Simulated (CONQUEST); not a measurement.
# A series of single points on LaSb

System: LaSb (4 atoms in the cell).
Method: Kohn-Sham DFT of a periodic cell, PBE, PseudoDojo NC PBE, no spin polarisation (CONQUEST 1.3).

The 7 runs differ only in the geometry, by an even scaling of the cell at fixed fractional positions. The structure derives from an entry of the Crystallography Open Database.

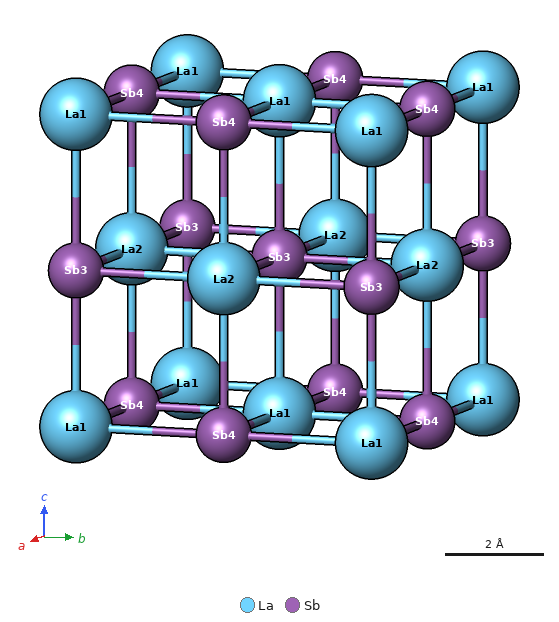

Figure 1. The structure of run 4 (ball-and-stick view of the cell 2 times as large as that of the calculation, set on its symmetry axes, seen slightly off an axis; atoms are numbered from 1 in the order of the input).

**Input of run 4**
```
IO.Title LaSb
IO.Coordinates coords.dat
IO.FractionalAtomicCoords T
IO.Iprint 2
IO.Iprint_init 1
General.NumberOfSpecies 2
General.PseudopotentialType hamann
AtomMove.TypeOfRun static
AtomMove.FullStress T
Grid.PointsAlongX 48
Grid.PointsAlongY 48
Grid.PointsAlongZ 64
DM.SolutionMethod diagon
Diag.MPMesh T
Diag.GammaCentred T
Diag.MPMeshX 6
Diag.MPMeshY 6
Diag.MPMeshZ 4
Diag.kT 0.00183747
minE.SCTolerance 1e-6
SC.MaxIters 100
IO.AtomChargeOutput T
%block ChemicalSpeciesLabel
1 138.910 La
2 121.750 Sb
%endblock
```

Command:
```bash
Conquest
```

Lattice vectors (Å) and fractional positions of run 4:
```
   4.589123    0.000000    0.000000
   0.000000    4.589123    0.000000
   0.000000    0.000000    6.490000
La  0.000000  0.000000  0.000000
La  0.500000  0.500000  0.500000
Sb  0.000000  0.000000  0.500000
Sb  0.500000  0.500000  0.000000
```

Run 3 has the same physical settings and fractional positions; its lattice vectors (Å) are:
```
   4.558323    0.000000    0.000000
   0.000000    4.558323    0.000000
   0.000000    0.000000    6.446442
```

**Results, with one run withheld**

| run | volume per atom (Å³) | free energy per atom, from the lowest run given (meV) | pressure (GPa) |
| --- | --- | --- | --- |
| 1 | 32.120 | 60.58 | 6.20 |
| 2 | 32.803 | 37.21 | 4.84 |
| 3 | 33.487 | ? | ? |
| 4 | 34.170 | 8.20 | 2.15 |
| 5 | 34.853 | 1.55 | 0.95 |
| 6 | 35.537 | 0.00 | −0.18 |
| 7 | 36.220 | 2.67 | −0.92 |

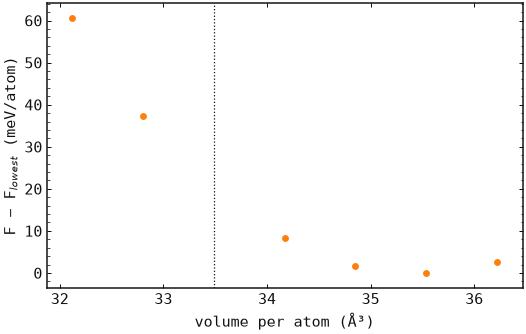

Figure 2. Free energy per atom of the runs given; the dotted line marks run 3.

What should run 3 give?

A cubic polynomial in V^(−2/3) (the Birch–Murnaghan form), fitted to the 6 runs given, misses them by at most 0.09 meV per atom. With x = V^(−2/3) − 0.09485 Å⁻², it reads F = 7.3464 + 6796.2 x + 1.5292e+06 x² − 9.0947e+06 x³ (meV per atom). At run 3 it gives 19.87 meV per atom, and the run itself gives 19.97. The slope of the fit gives a pressure −dF/dV of 3.39 GPa there, and the run prints 3.36 GPa. The fit has its minimum at 35.448 Å³ per atom, where V d²F/dV² gives 54.8 GPa: the bulk modulus at this level, since symmetry fixes the shape and the positions.

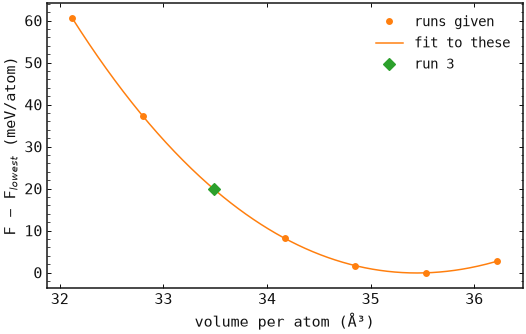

Figure 3. The fit and the withheld run.

**Some lines of the output (run 3)**
```
[...]
          DFT Total Energy                 :      -252.242064034601640 Ha
          Free Energy (E-TS)               :      -252.248191433185696 Ha
          DFT Total Energy                 :      -252.247265730043438 Ha
          Free Energy (E-TS)               :      -252.247936280453303 Ha
          DFT Total Energy                 :      -252.247600992825369 Ha
          Free Energy (E-TS)               :      -252.247938564082887 Ha
          DFT Total Energy                 :      -252.247659160804972 Ha
          Free Energy (E-TS)               :      -252.247943284024444 Ha
          DFT Total Energy                 :      -252.247662379442886 Ha
          Free Energy (E-TS)               :      -252.247942649174547 Ha
          DFT Total Energy                 :      -252.247661831318823 Ha
      | Free Energy as E-TS      =      -252.247942649174547 Ha
      |* DFT total energy        =      -252.247661831318823 Ha
    force: Average pressure:      3.36194242 GPa
```

Notes: With a small basis of atomic orbitals these values can differ much from converged plane-wave results.

Run times: 6 timed runs behind this (PBE equation of state) needed 42 to 60 s of wall time each (median 49 s), on one thread of AMD EPYC 9R45 (Zen 5). The hosts were shared with other jobs.
